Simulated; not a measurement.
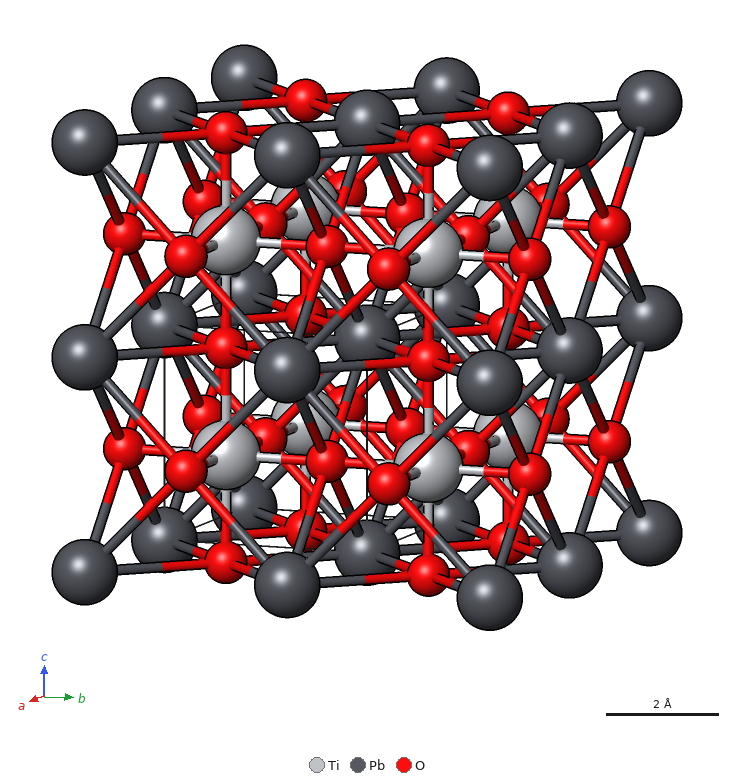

Figure 1. The structure (ball-and-stick view of the cell of the calculation, repeated 2 × 2 × 2, seen slightly off an axis).

## TiPbO3: single-point calculation

- system: TiPbO3 (5 atoms in the cell)
- method: DFT, PBEsol, plane waves, PAW, no spin polarisation

The structure derives from a Materials Project entry.

## What the program printed
```
Engine: dft, aarch64-unknown-linux-gnu
Pseudopotentials: kind: paw
Pseudopotential: Ti, paw, valence charge 12, recommended cutoff 420 eV (normal), Ti.paw
Pseudopotential: Pb, paw, valence charge 14, recommended cutoff 420 eV (normal), Pb.paw
Pseudopotential: O, paw, valence charge 6, recommended cutoff 420 eV (normal), O.paw
Functional definition: PBEsol
  exchange = pbesol_x
  correlation = pbesol_c
Crystal: 5 atoms, lattice volume = 59.885 Å³
Basis set: ecut = 420 eV, 1189 PW (Γ), exchange–correlation on 54×54×54 points (8 copies of the dense FFT grid, shifted against one another)
Bands: 27, of which v1, the nominal top of the filled ones, is band 22 counted from 1 (21 counted from 0)
Symmetry: 48 space group operations
Space group: Pm-3m (ITA 221), of the structure as read, at distance tolerance 3.9e-5 Å
k-points: 35 of 512
Non-local potential: Ti, projectors of the file, l = 0: 3, l = 1: 2, l = 2: 3, l = 3: 1
Non-local potential: Pb, projectors of the file, l = 0: 2, l = 1: 2, l = 2: 2, l = 3: 2
Non-local potential: O, projectors of the file, l = 0: 2, l = 1: 2, l = 2: 1
PAW form: soft (Blöchl's): semilocal exchange-correlation on the pseudo side does not see the compensation charge
PAW frozen core: Ti, regenerated for the run's functional, and the local potential with it (the file was generated under x = pbe(κ = 0.804, μ = 0.2195149727645171), c = pbe(β = 0.06672455060314922))
PAW frozen core: Pb, regenerated for the run's functional, and the local potential with it (the file was generated under x = pbe(κ = 0.804, μ = 0.2195149727645171), c = pbe(β = 0.06672455060314922))
PAW frozen core: O, regenerated for the run's functional, and the local potential with it (the file was generated under x = pbe(κ = 0.804, μ = 0.2195149727645171), c = pbe(β = 0.06672455060314922))
PAW one-centre angular grid: Ti, 590 points (default); XC on 64 Gauss nodes
PAW one-centre angular grid: Pb, 590 points (default); XC on 64 Gauss nodes
PAW one-centre angular grid: O, 110 points (default); XC on 64 Gauss nodes
Initial density: superposition of atomic densities (neutral atoms: chi_scale 0, normalization atom), corrected by the library's trained network
Initial wavefunctions: pseudopotential atomic-orbital guess
Functional: x = pbesol(κ = 0.804, μ = 0.12345679012345678), c = pbesol(β = 0.046)
SCF iter   1: F=—  HF=-15915.539759 eV  |F-HF|=—  |Δ(HF+E_count)|=         —  Δρ=1.78e-2  dr2=1.64e-1  ethr=1.77e-3  ⟨swp⟩=5.1  Hψ=3914  notcnv=0
preconditioner: auto → Resta (q_TF=auto, 2.592 Å⁻¹)  ε∞=6.3  [insulator: Δε(μ)=1.400 eV  Ē_g=12.539 eV  σ=0.020 eV  W_gap=1.00  n_scr=18 (ndim 8)  ℏωp=28.8 eV  f_vac=0.000  D(μ)=0.00/eV (n_scr^D=0)  ε∞_Penn≈6.3]
SCF iter   2: F=—  HF=-15915.513047 eV  |F-HF|=—  |Δ(HF+E_count)|=   2.67e-2  Δρ=9.67e-3  dr2=4.92e-2  ethr=3.72e-4  ⟨swp⟩=2.1  Hψ=1894  notcnv=0  defer=2  κ⁻¹=1.0e0(r=1)
SCF iter   3: F=—  HF=-15915.505829 eV  |F-HF|=—  |Δ(HF+E_count)|=   7.22e-3  Δρ=3.45e-3  dr2=6.28e-3  ethr=1.12e-4  ⟨swp⟩=4.7  Hψ=2451  notcnv=0  defer=3  κ⁻¹=8.9e-4(r=2)
SCF iter   4: F=—  HF=-15915.506204 eV  |F-HF|=—  |Δ(HF+E_count)|=   3.75e-4  Δρ=3.76e-3  dr2=8.25e-3  ethr=1.43e-5  ⟨swp⟩=4.8  Hψ=2721  notcnv=0  defer=3  κ⁻¹=4.1e-4(r=3)
iter 5 solved again at ethr=8.85e-7 eV; its pass at ethr=1.43e-5 eV (dr2=3.89e-4 eV) is discarded
SCF iter   5: F=—  HF=-15915.504591 eV  |F-HF|=—  |Δ(HF+E_count)|=   1.61e-3  Δρ=8.29e-4  dr2=3.27e-4  ethr=8.85e-7  ⟨swp⟩=4.9  Hψ=4309  notcnv=0  defer=1  κ⁻¹=2.4e-5(r=4)
eigensolver tolerance schedule: the retry pair's looser diagonalisation over-reported the residual by 0.19 of it (diagonalisation noise at 0.20 of the residual, at the tolerance the schedule requests for it); recorded, not acted on — ethr = c·dr2/N_el stays at c = 1.0e-1
SCF iter   6: F=—  HF=-15915.504611 eV  |F-HF|=—  |Δ(HF+E_count)|=   1.96e-5  Δρ=2.90e-4  dr2=3.15e-5  ethr=7.44e-7  ⟨swp⟩=3.9  Hψ=2047  notcnv=0  defer=1  κ⁻¹=1.8e-7(r=5)
SCF iter   7: F=—  HF=-15915.504373 eV  |F-HF|=—  |Δ(HF+E_count)|=   2.38e-4  Δρ=1.14e-4  dr2=3.63e-6  ethr=7.16e-8  ⟨swp⟩=4.0  Hψ=2131  notcnv=0  defer=1  κ⁻¹=1.8e-7(r=6)
SCF iter   8: F=—  HF=-15915.504375 eV  |F-HF|=—  |Δ(HF+E_count)|=   2.20e-6  Δρ=7.05e-5  dr2=2.05e-6  ethr=8.24e-9  ⟨swp⟩=3.1  Hψ=1840  notcnv=0  κ⁻¹=1.3e-7(r=7)
SCF iter   9: F=—  HF=-15915.504375 eV  |F-HF|=—  |Δ(HF+E_count)|=   3.45e-7  Δρ=2.52e-5  dr2=4.18e-7  ethr=4.66e-9  ⟨swp⟩=3.7  Hψ=2010  notcnv=0  κ⁻¹=5.8e-9(r=7)
SCF iter  10: F=—  HF=-15915.504375 eV  |F-HF|=—  |Δ(HF+E_count)|=   9.31e-9  Δρ=2.05e-5  dr2=2.72e-7  ethr=9.49e-10  ⟨swp⟩=3.1  Hψ=1773  notcnv=0  κ⁻¹=3.3e-8(r=7)
SCF iter  11: F=-15915.504375 eV  HF=-15915.504375 eV  |F-HF|=7.84e-8  |Δ(HF+E_count)|=   1.48e-8  Δρ=1.09e-5  dr2=6.19e-8  ethr=6.19e-10  ⟨swp⟩=4.5  Hψ=2467  notcnv=0
SCF 1 converged in 11 iterations: F = -15915.504375 eV  dr2 = 6.19e-8
  Residual-converged pass: ⟨swp⟩=3.8  Hψ=2148  notcnv=0  max |occ|·‖R‖ = 6.3e-6 eV (tolerance 6.7e-6 eV)  dr2=6.41e-8  dr2_onsite=5.91e-8  max |Δocc| = 0.0e0
  greatest PAW one-centre occupation: 0.999 electrons in one spin orbital (limit 2), on the Ti atom at site 0 (counted from 0), in its partial waves of l = 0
```

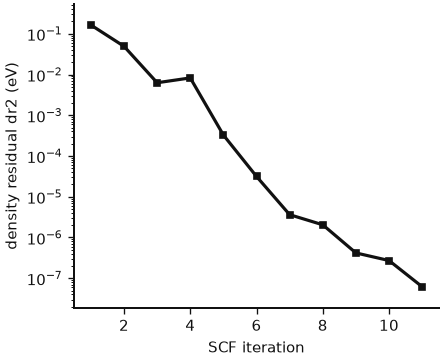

Figure 2. Convergence of the self-consistent field: density residual dr2 against the SCF iteration. The residual falls almost steadily, with no more than small rises.

```
SCF converged after 11 iterations
Stability not checked: this state was not tested for a lower state beside it, because the mixer in use, unlike msr1, does not test its closes by its own steps (another_mixer; see scf.mixing.algorithm and scf.lower_state_search)
Free energy (F): -15915.504375 eV
Harris-Foulkes:  -15915.504375 eV  (|F-HF|=7.84e-8)
Internal energy: -15915.504375 eV  (E = F + TS)
E sigma→0 (E₀):  -15915.504375 eV
Fermi energy:    11.895085 eV
--- Per-component energies (eV) ---
  E_band       = -143.324334
  E_kinetic    = 1084.259593
  E_local      = -2515.667289  (includes V_loc(G=0)·N_el)
  E_nonlocal   = 500.742648
  E_hartree    = 963.757177
  E_xc         = -537.802723
  E_vxc        = -539.111052  (∫ρ·V_xc dr)
  E_paw        = -11727.956189  (= ΣΔE_a)
  E_vpaw       = -601.067318  (= ΣTr[D̂ρ^β])
  E_aug_tail   = 0.007616  (compensation charges beyond the density's cutoff)
  E_ewald      = -3683.152573
  E_core_change = 0.307365  (= ΣΔE_core)
  E_smearing   = -0.000000  (= −TS)
  E_closure    = -0.000000  (closes the sum)
  Σ components = -15915.504375   (vs F -15915.504375, Δ=0.00e0)
--- Forces (eV/Å), atoms counted from 1 ---
  atom   1  Ti     0.00000000    -0.00000000     0.00000000
  atom   2  Pb    -0.00000000    -0.00000000    -0.00000000
  atom   3  O      0.00000000    -0.00000000    -0.00000000
  atom   4  O      0.00000000     0.00000000     0.00000000
  atom   5  O      0.00000000     0.00000000    -0.00000000
  max |Σ_I F_I| component: 5.96e-29 eV/Å
--- Stress (GPa, compression-positive) ---
        1.022399       0.000000       0.000000
        0.000000       1.022399       0.000000
        0.000000       0.000000       1.022399
  P = ⅓ Tr σ = 1.0224 GPa (10.224 kbar)
--- Band table (eV; the first three rows and the last of 35) ---
  k-point 0: bands = ["-45.4728", "-21.8455", "-21.8455", "-21.8455", "-7.0349", "-5.8688", "-5.8688", "-4.4205", "-4.4205", "-4.4205", "-4.2762", "-4.2762", "5.1442", "7.0122", "7.0122", "7.0122", "9.4461", "9.4461", "9.4461", "10.0286", "10.0286", "10.0286", "12.6767", "12.6767", "12.6767", "15.0299", "15.0299"]
  k-point 1: bands = ["-45.4726", "-21.8561", "-21.8451", "-21.8451", "-6.9570", "-5.8411", "-5.8374", "-4.4280", "-4.4280", "-4.4199", "-4.3088", "-4.2710", "4.7861", "7.0754", "7.0754", "7.2839", "9.2906", "9.2906", "9.4097", "9.7355", "9.9644", "9.9644", "12.6772", "12.9908", "12.9908", "15.0304", "15.4975"]
  k-point 2: bands = ["-45.4722", "-21.8816", "-21.8441", "-21.8441", "-6.7618", "-5.7690", "-5.7617", "-4.4458", "-4.4458", "-4.4184", "-4.3928", "-4.2593", "4.2195", "7.1918", "7.2499", "7.2499", "8.8693", "8.8693", "9.3242", "9.7854", "9.9556", "9.9556", "12.6784", "13.6425", "13.6425", "15.0313", "15.9324"]
  k-point 34: bands = ["-45.4690", "-21.9101", "-21.9101", "-21.9101", "-5.6992", "-5.6992", "-5.6992", "-4.3669", "-4.3669", "-3.9928", "-3.9928", "-3.9928", "5.3482", "5.3545", "5.3545", "5.3545", "5.9893", "6.4968", "6.4968", "10.6268", "10.6268", "10.6268", "14.7930", "14.7930", "14.7930", "17.8755", "17.8755"]
```

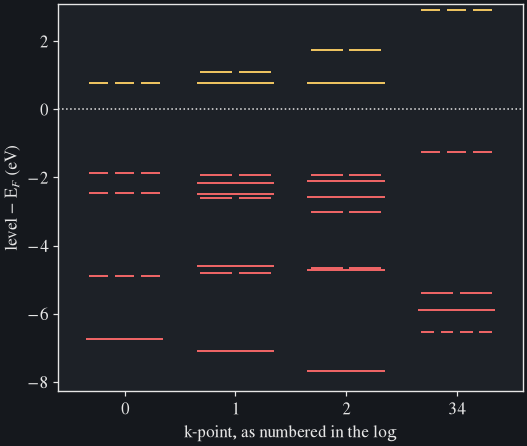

Figure 3. Kohn–Sham levels near the Fermi level (dotted) at the few k-points that the log prints; levels within 0.02 eV of each other stand side by side. Among these points the highest filled and lowest empty levels are 2.05 eV apart; the gap on the full mesh, 1.56 eV, has an edge at a point that isn't printed.

This output came from the following input.

## The input
```yaml
crystal:
  lattice:
    - [3.912369811, 0.0, 0.0]
    - [0.0, 3.912369811, 0.0]
    - [0.0, 0.0, 3.912369811]
  atoms:
    - { symbol: Ti, position: [0.5, 0.5, 0.5] }
    - { symbol: Pb, position: [0.0, 0.0, 0.0] }
    - { symbol: O, position: [0.5, 0.0, 0.5] }
    - { symbol: O, position: [0.5, 0.5, 0.0] }
    - { symbol: O, position: [0.0, 0.5, 0.5] }
basis:
  ecutwfc: 420
kpoints:
  mp_grid: { grid: [8, 8, 8] }
hamiltonian:
  xc: pbesol
scf:
  occupations: { method: gaussian, width: 0.02 }
  mixing: { algorithm: anderson, beta: 0.2 }
  eigensolver: { kind: davidson }
output:
  forces: true
  eigenvalues: true
  stress: true
```

Command:
```bash
dft run input.yaml --threads 1 --pin off --max-ram 2560MiB --backend cpu --events-out ev --progress --plain --runs-dir out
```

## Results in brief

```tsv
quantity	value
outcome	converged
space group (tolerance 0.01 Å)	Pm-3m (221)
electrons treated	44
free energy	−15915.5044 eV
Fermi energy	11.895 eV
gap on the k-point mesh	1.56 eV
pressure	1.02 GPa
largest force (length of the vector)	under 0.001 eV/Å
hardware	1 thread of Arm Neoverse V2, 24 GiB of memory available, shared host
wall time	5.2 s
peak memory	0.34 GiB
```

## Remarks

Settings chosen away from the usual ones: scf.mixing.algorithm set to anderson; scf.mixing.beta set to 0.2; scf.eigensolver.kind set to davidson. Spin–orbit coupling is left out, which matters for Pb.
